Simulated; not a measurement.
LaScSi: single-point calculation (part 2 of 3)

Continued. System: LaScSi (I4/mmm, 6 atoms in the cell). Method: DFT PBE, scalar-relativistic, plane waves, PAW, spin-polarised; cutoff 420 eV, 6×6×6 k-mesh, Gaussian smearing of 0.1 eV, collinear spins. The structure derives from a Materials Project entry. It belongs to a series of runs on one base structure; here: Gd -> La on all its sites.

Geometry of the input (Å; fractional positions):
```
-2.1461  2.1461  7.9279
2.1461  -2.1461  7.9279
2.1461  2.1461  -7.9279
La 0.6777  0.6777  0.0000
La 0.3223  0.3223  -0.0000
Sc -0.0000  0.5000  0.5000
Sc 0.5000  0.0000  0.5000
Si 0.8752  0.8752  0.0000
Si 0.1248  0.1248  -0.0000
```

Log, continued:
```
SCF iter   1: F=—  HF=-18047.379660 eV  |F-HF|=—  |Δ(HF+E_count)|=         —  Δρ=1.22e-2 (↑1.22e-2 ↓1.20e-2)  dr2=2.47e0  dr2_m=1.68e-2  M=0.244 μB ∫|m|=0.249 μB  β_m=0.30  ethr=3.10e-3  ⟨swp⟩=6.8  Hψ=9597  notcnv=0
preconditioner: auto → Kerker (q_TF=auto, 2.297 Å⁻¹)  [metal: Δε(μ)=0.010 eV  Ē_g=8.779 eV  σ=0.100 eV  W_gap=0.06  n_scr=32 (ndim 8)  ℏωp=17.4 eV  f_vac=0.000  D(μ)=8.90/eV (n_scr^D=96)]
spin=Collinear: Kerker preconditioning applied to the charge; magnetization (m = ρ↑ − ρ↓) channel mixes plain (no charge-response kernel on spin).
SCF iter   2: F=—  HF=-18047.209145 eV  |F-HF|=—  |Δ(HF+E_count)|=   1.71e-1  Δρ=9.38e-3 (↑9.38e-3 ↓8.95e-3)  dr2=1.21e0  dr2_m=9.62e-3  M=0.228 μB ∫|m|=0.235 μB  β_m=0.30  ethr=3.10e-3  ⟨swp⟩=3.0  Hψ=2855  notcnv=0  defer=58
SCF iter   3: F=—  HF=-18047.038282 eV  |F-HF|=—  |Δ(HF+E_count)|=   1.71e-1  Δρ=3.75e-3 (↑3.75e-3 ↓2.96e-3)  dr2=5.80e-2  dr2_m=6.56e-3  M=0.172 μB ∫|m|=0.189 μB  β_m=0.30  ethr=2.32e-3  ⟨swp⟩=4.4  Hψ=3442  notcnv=0  defer=54
SCF iter   4: F=—  HF=-18047.034755 eV  |F-HF|=—  |Δ(HF+E_count)|=   3.53e-3  Δρ=2.66e-3 (↑1.43e-3 ↓2.66e-3)  dr2=3.36e-2  dr2_m=2.95e-3  M=0.193 μB ∫|m|=0.204 μB  β_m=0.30  ethr=1.12e-4  ⟨swp⟩=3.4  Hψ=3478  notcnv=0  defer=58
SCF iter   5: F=—  HF=-18047.035013 eV  |F-HF|=—  |Δ(HF+E_count)|=   2.58e-4  Δρ=1.63e-3 (↑1.31e-3 ↓1.63e-3)  dr2=6.51e-3  dr2_m=1.87e-3  M=0.179 μB ∫|m|=0.190 μB  β_m=0.30  ethr=6.47e-5  ⟨swp⟩=2.7  Hψ=2687  notcnv=0  defer=54
SCF iter   6: F=—  HF=-18047.034462 eV  |F-HF|=—  |Δ(HF+E_count)|=   5.51e-4  Δρ=9.09e-4 (↑8.79e-4 ↓9.09e-4)  dr2=7.37e-4  dr2_m=1.01e-3  M=0.179 μB ∫|m|=0.190 μB  β_m=0.30  ethr=1.25e-5  ⟨swp⟩=3.0  Hψ=3782  notcnv=0  defer=54
SCF iter   7: F=—  HF=-18047.034569 eV  |F-HF|=—  |Δ(HF+E_count)|=   1.07e-4  Δρ=7.34e-4 (↑7.34e-4 ↓6.43e-4)  dr2=3.14e-4  dr2_m=6.06e-4  M=0.175 μB ∫|m|=0.186 μB  β_m=0.30  ethr=1.42e-6  ⟨swp⟩=2.0  Hψ=2626  notcnv=0  defer=54
Mixer restart at iter 7: flushing history
spin-set hold released at iteration 7 (site moments contracting): the magnetisation degrees of freedom join the quasi-Newton model from the next iteration; the mixer history was flushed
SCF iter   8: F=—  HF=-18047.034667 eV  |F-HF|=—  |Δ(HF+E_count)|=   9.81e-5  Δρ=5.25e-4 (↑5.25e-4 ↓5.21e-4)  dr2=8.91e-5  dr2_m=3.50e-4  M=0.174 μB ∫|m|=0.184 μB  β_m=0.65  ethr=6.03e-7  ⟨swp⟩=1.5  Hψ=2007  notcnv=0  defer=54
SCF iter   9: F=—  HF=-18047.034865 eV  |F-HF|=—  |Δ(HF+E_count)|=   1.97e-4  Δρ=2.20e-4 (↑2.20e-4 ↓5.13e-5)  dr2=2.53e-4  dr2_m=2.10e-5  M=0.171 μB ∫|m|=0.180 μB  β_m=0.61  ethr=1.71e-7  ⟨swp⟩=2.2  Hψ=3150  notcnv=0  defer=55
SCF iter  10: F=—  HF=-18047.034884 eV  |F-HF|=—  |Δ(HF+E_count)|=   1.93e-5  Δρ=7.34e-5 (↑6.75e-5 ↓7.34e-5)  dr2=2.51e-6  dr2_m=6.35e-6  M=0.174 μB ∫|m|=0.181 μB  β_m=0.80  ethr=1.71e-7  ⟨swp⟩=2.0  Hψ=2350  notcnv=0  defer=54
SCF iter  11: F=—  HF=-18047.034952 eV  |F-HF|=—  |Δ(HF+E_count)|=   6.86e-5  Δρ=7.02e-5 (↑7.02e-5 ↓6.73e-5)  dr2=1.72e-7  dr2_m=6.30e-6  M=0.181 μB ∫|m|=0.188 μB  β_m=0.90  ethr=4.82e-9  ⟨swp⟩=3.1  Hψ=4267  notcnv=0  defer=54
SCF iter  12: F=—  HF=-18047.035017 eV  |F-HF|=—  |Δ(HF+E_count)|=   6.43e-5  Δρ=7.33e-5 (↑7.33e-5 ↓6.90e-5)  dr2=1.96e-7  dr2_m=6.77e-6  M=0.192 μB ∫|m|=0.198 μB  β_m=0.90  ethr=1.92e-10  ⟨swp⟩=14.2  Hψ=13346  notcnv=0
SCF iter  13: F=—  HF=-18047.035037 eV  |F-HF|=—  |Δ(HF+E_count)|=   2.01e-5  Δρ=7.43e-5 (↑7.43e-5 ↓7.10e-5)  dr2=1.20e-7  dr2_m=7.05e-6  M=0.196 μB ∫|m|=0.203 μB  β_m=0.95  ethr=3.32e-10  ⟨swp⟩=3.0  Hψ=3908  notcnv=0
SCF iter  14: F=—  HF=-18047.034992 eV  |F-HF|=—  |Δ(HF+E_count)|=   4.49e-5  Δρ=7.17e-5 (↑7.17e-5 ↓6.59e-5)  dr2=3.10e-7  dr2_m=6.32e-6  M=0.184 μB ∫|m|=0.190 μB  β_m=0.60  ethr=1.92e-10  ⟨swp⟩=8.1  Hψ=10304  notcnv=0
SCF iter  15: F=—  HF=-18047.035025 eV  |F-HF|=—  |Δ(HF+E_count)|=   3.29e-5  Δρ=6.99e-5 (↑6.99e-5 ↓6.46e-5)  dr2=3.58e-7  dr2_m=6.04e-6  M=0.183 μB ∫|m|=0.189 μB  β_m=0.16  ethr=2.31e-10  ⟨swp⟩=3.5  Hψ=4254  notcnv=0
SCF iter  16: F=—  HF=-18047.034967 eV  |F-HF|=—  |Δ(HF+E_count)|=   5.74e-5  Δρ=5.70e-5 (↑5.70e-5 ↓5.59e-5)  dr2=5.79e-8  dr2_m=4.26e-6  M=0.157 μB ∫|m|=0.163 μB  β_m=0.22  ethr=1.92e-10  ⟨swp⟩=5.8  Hψ=10990  notcnv=0
SCF iter  17: F=—  HF=-18047.034913 eV  |F-HF|=—  |Δ(HF+E_count)|=   5.41e-5  Δρ=4.26e-5 (↑4.23e-5 ↓4.26e-5)  dr2=9.27e-8  dr2_m=2.40e-6  M=0.121 μB ∫|m|=0.125 μB  β_m=0.88  ethr=1.11e-10  ⟨swp⟩=10.0  Hψ=11253  notcnv=0
SCF iter  18: F=—  HF=-18047.034895 eV  |F-HF|=—  |Δ(HF+E_count)|=   1.82e-5  Δρ=3.09e-5 (↑4.43e-6 ↓3.09e-5)  dr2=4.95e-6  dr2_m=3.87e-7  M=0.034 μB ∫|m|=0.045 μB  β_m=1.00  ethr=1.11e-10  ⟨swp⟩=11.5  Hψ=12641  notcnv=0
SCF iter  19: F=—  HF=-18047.034893 eV  |F-HF|=—  |Δ(HF+E_count)|=   1.69e-6  Δρ=3.12e-5 (↑8.43e-6 ↓3.12e-5)  dr2=3.23e-6  dr2_m=4.93e-7  M=0.028 μB ∫|m|=0.049 μB  β_m=1.00  ethr=1.11e-10  ⟨swp⟩=3.1  Hψ=4140  notcnv=0
SCF iter  20: F=—  HF=-18047.034897 eV  |F-HF|=—  |Δ(HF+E_count)|=   3.65e-6  Δρ=2.85e-5 (↑7.83e-6 ↓2.85e-5)  dr2=2.90e-6  dr2_m=4.10e-7  M=0.022 μB ∫|m|=0.044 μB  β_m=0.47  ethr=1.11e-10  ⟨swp⟩=3.0  Hψ=4149  notcnv=0
SCF iter  21: F=—  HF=-18047.034903 eV  |F-HF|=—  |Δ(HF+E_count)|=   5.76e-6  Δρ=1.69e-5 (↑8.47e-6 ↓1.69e-5)  dr2=7.47e-7  dr2_m=2.00e-7  M=0.012 μB ∫|m|=0.033 μB  β_m=0.73  ethr=1.11e-10  ⟨swp⟩=3.8  Hψ=5337  notcnv=0
SCF iter  22: F=—  HF=-18047.034908 eV  |F-HF|=—  |Δ(HF+E_count)|=   5.51e-6  Δρ=1.12e-5 (↑6.89e-6 ↓1.12e-5)  dr2=3.80e-7  dr2_m=9.04e-8  M=-0.001 μB ∫|m|=0.016 μB  β_m=1.00  ethr=1.11e-10  ⟨swp⟩=4.0  Hψ=5583  notcnv=0
iter 23 did not close the SCF: its close was put off for a magnetic moment that had not settled (scf_convergence_deferred on its scf_iter line)
SCF iter  23: F=-18047.034909 eV  HF=-18047.034909 eV  |F-HF|=7.43e-8  |Δ(HF+E_count)|=   6.32e-7  Δρ=2.99e-6 (↑2.99e-6 ↓2.58e-6)  dr2=9.82e-8  dr2_m=3.80e-9  M=-0.001 μB ∫|m|=0.002 μB  β_m=1.00  ethr=1.11e-10  ⟨swp⟩=6.5  Hψ=11045  notcnv=0
iter 24 did not close the SCF: its close was put off for a magnetic moment that had not settled (scf_convergence_deferred on its scf_iter line)
SCF iter  24: F=-18047.034909 eV  HF=-18047.034909 eV  |F-HF|=6.51e-10  |Δ(HF+E_count)|=   4.81e-9  Δρ=8.82e-7 (↑8.11e-7 ↓8.82e-7)  dr2=2.31e-9  dr2_m=8.33e-10  M=-0.000 μB ∫|m|=0.000 μB  β_m=1.00  ethr=1.11e-10  ⟨swp⟩=2.5  Hψ=6744  notcnv=0
iter 25 did not close the SCF: its close was put off for a magnetic moment that had not settled (scf_convergence_deferred on its scf_iter line)
SCF iter  25: F=-18047.034909 eV  HF=-18047.034909 eV  |F-HF|=7.28e-11  |Δ(HF+E_count)|=   8.18e-9  Δρ=4.72e-7 (↑4.72e-7 ↓4.07e-7)  dr2=8.13e-10  dr2_m=2.02e-10  M=0.001 μB ∫|m|=0.001 μB  β_m=1.00  ethr=4.45e-12  ⟨swp⟩=1.5  Hψ=6443  notcnv=0
iter 26 did not close the SCF: its close was put off for a magnetic moment that had not settled (scf_convergence_deferred on its scf_iter line)
SCF iter  26: F=-18047.034909 eV  HF=-18047.034909 eV  |F-HF|=9.53e-10  |Δ(HF+E_count)|=   7.01e-9  Δρ=5.13e-7 (↑5.13e-7 ↓4.65e-7)  dr2=3.01e-10  dr2_m=3.06e-10  M=0.001 μB ∫|m|=0.001 μB  β_m=1.00  ethr=1.56e-12  ⟨swp⟩=1.6  Hψ=6484  notcnv=0
iter 27 did not close the SCF: its close was put off for a magnetic moment that had not settled (scf_convergence_deferred on its scf_iter line)
SCF iter  27: F=-18047.034909 eV  HF=-18047.034909 eV  |F-HF|=1.90e-9  |Δ(HF+E_count)|=   5.67e-9  Δρ=5.94e-7 (↑5.94e-7 ↓5.88e-7)  dr2=2.16e-12  dr2_m=4.67e-10  M=0.001 μB ∫|m|=0.001 μB  β_m=1.00  ethr=1.00e-12  ⟨swp⟩=1.2  Hψ=6111  notcnv=0
iter 28 did not close the SCF: its close was put off for a magnetic moment that had not settled (scf_convergence_deferred on its scf_iter line)
SCF iter  28: F=-18047.034909 eV  HF=-18047.034909 eV  |F-HF|=3.75e-10  |Δ(HF+E_count)|=   1.22e-8  Δρ=2.82e-7 (↑2.71e-7 ↓2.82e-7)  dr2=1.90e-11  dr2_m=1.00e-10  M=0.001 μB ∫|m|=0.001 μB  β_m=1.00  ethr=1.00e-12  ⟨swp⟩=1.8  Hψ=6430  notcnv=0
SCF iter  29: F=-18047.034909 eV  HF=-18047.034909 eV  |F-HF|=0.00e0  |Δ(HF+E_count)|=   3.13e-9  Δρ=4.91e-8 (↑4.91e-8 ↓3.93e-8)  dr2=6.65e-12  dr2_m=1.94e-12  M=0.000 μB ∫|m|=0.000 μB  ethr=1.00e-12  ⟨swp⟩=1.1  Hψ=6337  notcnv=0
WARN: the starting moments were not kept: the SCF closed with an absolute magnetisation of 5.8e-5 μB, where they sum to 0.36 μB in size (2 sites). That is at most 0.1 of that sum. Measured as dr2_m measures the in/out step, that magnetisation stands 1.2e-10 eV from none, at or under the dr2_threshold of 1.0e-7 eV: it is no larger than a step whose dr2_m would equal this threshold. The system may hold no moment; this SCF shows only that its start led to no more than that. To try another start: raise the starting moments (crystal.atoms[].spin, magnetization.per_species, magnetization.initial_magnetization, or on a non-collinear deck that types none of these the spinor_matrix: blocks that start its atoms; where the total moment is fixed, keep their sum and leave initial_magnetization as it is; typed ones take the place of any that the run laid by itself, positive ones on a crystal's lanthanoids without a Hubbard term where scf.initial_density.shell_occupations: [] is typed) or, if the notice of its spin-set hold's release reads "site moments contracting" or "site moments show no strong build", lengthen the hold (scf.mixing.spin_hold: { on: { confirm: 4 } }). Each may lead to a state that holds a moment. A second SCF, from the converged charge density, with the starting moments and any scf.initial_density.shell_occupations laid on it anew, would have followed, and was not run: the deck does not ask for one (magnetization.retry_lost_moments is false, the default). To let it run, set magnetization.retry_lost_moments: true and run the deck again, where that key's refused combinations let it; where memory then withholds it, that run's warning says so.
The SCF converged. Along the directions that its mixing steps explored, a Ritz value of the dielectric operator 1 − χ₀K read negative at each of the last 4 readings (its real part and the size of its imaginary part sum to between -0.11 and -0.079).
SCF 1 converged in 29 iterations: F = -18047.034909 eV  dr2 = 6.65e-12
  greatest PAW one-centre occupation: 0.998 electrons in one spin orbital (limit 2), on the Sc atom at site 3 (counted from 0), in its partial waves of l = 0
```

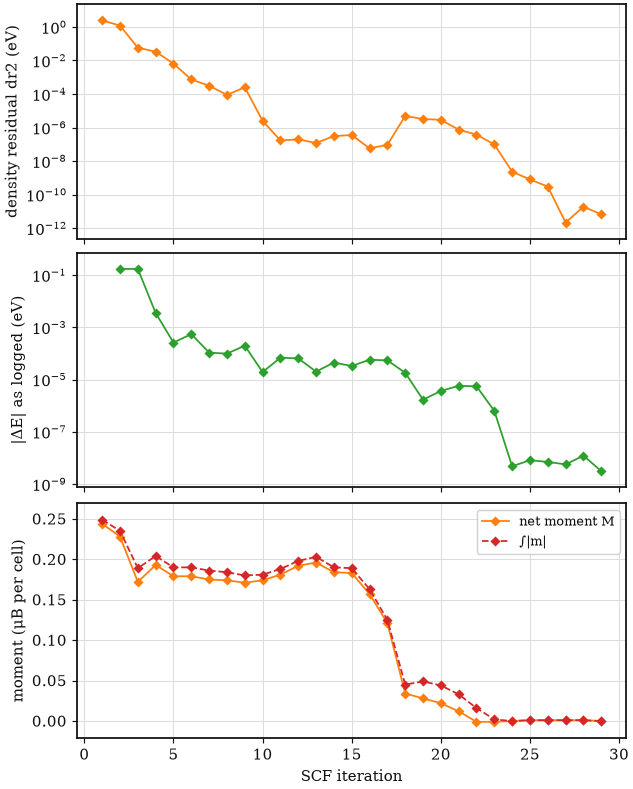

**Figure 1.** Convergence of the self-consistent field: density residual dr2, size of the energy change and magnetic moment against the SCF iteration. The residual falls unevenly and jumps up by a factor of two or more 4 times on the way down. The net moment goes from 0.2 to 0.0 μB per cell, and ∫|m| falls to zero.

```
No search for a lower state was made along the close's negative reading: the deck asks for none (scf.lower_state_search: off) (following: asked_to_warn; scf.lower_state_search in the input reference).
SCF converged after 29 iterations
Magnetization: 0.0001 μB (26.0000 up, 26.0000 down)
Absolute magnetization: 0.0001 μB (∫|ρ↑−ρ↓|, with the PAW one-centre terms)
Spin contamination: 0.0000 ħ² per cell (⟨S²⟩ above its minimum at these occupations)
Per-site moments (μB) at R_I (Å): [(9.565682133630304e-6, 1.2913539291802656), (9.565682133641558e-6, 1.2913539291802658), (-2.7239940900904753e-7, 1.2042722202153153), (-2.7239940893455766e-7, 1.2042722202153153), (1.5694554303737275e-7, 1.2042722202153153), (1.5694554302839375e-7, 1.2042722202153153)]
Free energy (F): -18047.034909 eV
Harris-Foulkes:  -18047.034909 eV  (|F-HF|=0.00e0)
Internal energy: -18046.992159 eV  (E = F + TS)
E sigma→0 (E₀):  -18047.013534 eV
Entropy (-TS):   -0.042750 eV (-7.125 meV/atom)
Fermi energy:    10.658171 eV
--- Per-component energies (eV) ---
  E_band       = -358.376947
  E_kinetic    = 990.079857
  E_local      = -2608.138191  (includes V_loc(G=0)·N_el)
  E_nonlocal   = 407.562105
  E_hartree    = 932.707814
  E_xc         = -600.170323
  E_vxc        = -650.209516  (∫ρ·V_xc dr)
  E_paw        = -13768.521515  (= ΣΔE_a)
  E_vpaw       = -363.086753  (= ΣTr[D̂ρ^β])
  E_aug_tail   = 0.000031  (compensation charges beyond the density's cutoff)
  E_ewald      = -3400.511937
  E_smearing   = -0.042750  (= −TS)
  E_closure    = 0.000000  (closes the sum)
  Σ components = -18047.034909   (vs F -18047.034909, Δ=0.00e0)
--- Forces (eV/Å), atoms counted from 1 ---
  atom   1  La    -0.00000000    -0.00000000    -0.08609024
  atom   2  La     0.00000000     0.00000000     0.08609024
  atom   3  Sc     0.00000000     0.00000000    -0.00000000
  atom   4  Sc     0.00000000     0.00000000    -0.00000000
  atom   5  Si     0.00000000     0.00000000     0.69260324
  atom   6  Si     0.00000000     0.00000000    -0.69260324
  max |Σ_I F_I| component: 4.44e-16 eV/Å
```

Timing: the PBE single point behind this (6 atoms in its input) took 13 s on 8 threads of Arm Neoverse V1, with a peak memory of 0.79 GiB. Launch command: `dft run input.yaml --threads 8 --pin off --max-ram 14336MiB --backend cpu --events-out ev --progress --plain --runs-dir out`. The host was shared, so the time is rough. The program was a development build.
